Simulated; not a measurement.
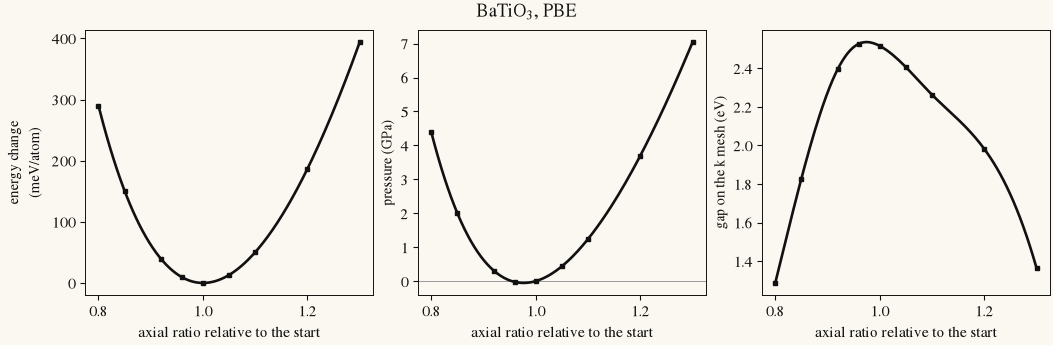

Caption: Energy change, pressure and gap on the k mesh against relative axial ratio for BaTiO₃, space group Amm2 (No. 38).

The energy change is 290 meV/atom at relative axial ratio 0.80 and 394 meV/atom at 1.30; the lowest computed point is at relative axial ratio 1.00 (0 meV/atom). The pressure goes from 4.384 GPa at relative axial ratio 0.80 to 7.043 GPa at 1.30, not monotonically, with a low of −0.019 GPa at 0.96. The gap on the k mesh stays open and runs from 1.287 eV at relative axial ratio 0.80 to 1.365 eV at 1.30, with its largest value, 2.527 eV, at 0.96.

How it was computed, with an electronic-structure code: deformation of a crystal at fixed volume, lengths along the axis scaled against those across it, fractional coordinates fixed, by plane-wave density functional theory with PAW datasets, free energies less that of the undisturbed cell, pressure positive in compression; scalar-relativistic. Level: PBE+U, no spin polarisation.

wave cutoff 420 eV; k mesh 6×6×6; occupations Gaussian; smearing width 0.05 eV; k shift (0, 0, 0) (mesh steps); start relaxed; path axial; axis direction (0, 0, 1) (Cartesian unit vector).

Starting cell:
```
CELL_PARAMETERS angstrom
4.00822 0.00000 0.00000
0.00000 2.87328 2.88592
0.00000 -2.87328 2.88592
ATOMIC_POSITIONS crystal
Ba 0.00000 0.00808 0.00808
Ti 0.50000 0.51971 0.51971
O 0.00000 0.49163 0.49163
O 0.50000 0.49381 0.98300
O 0.50000 0.98300 0.49381
```

Limits of the calculation: the atomic fractions, and in a volume scan the shape, are frozen while scaling, which makes layered, chain and framework solids too stiff.

Run times: 9 of the runs behind this (PBE+U single point; inputs of 5 atoms) needed 14 to 17 s of wall time each (median 14 s), on one thread of Arm Neoverse V2. Launch command: `dft run input.yaml --threads 1 --pin off --max-ram 2560MiB --backend cpu --events-out ev --progress --plain --runs-dir out`. The hosts were shared, and the program was a development build.
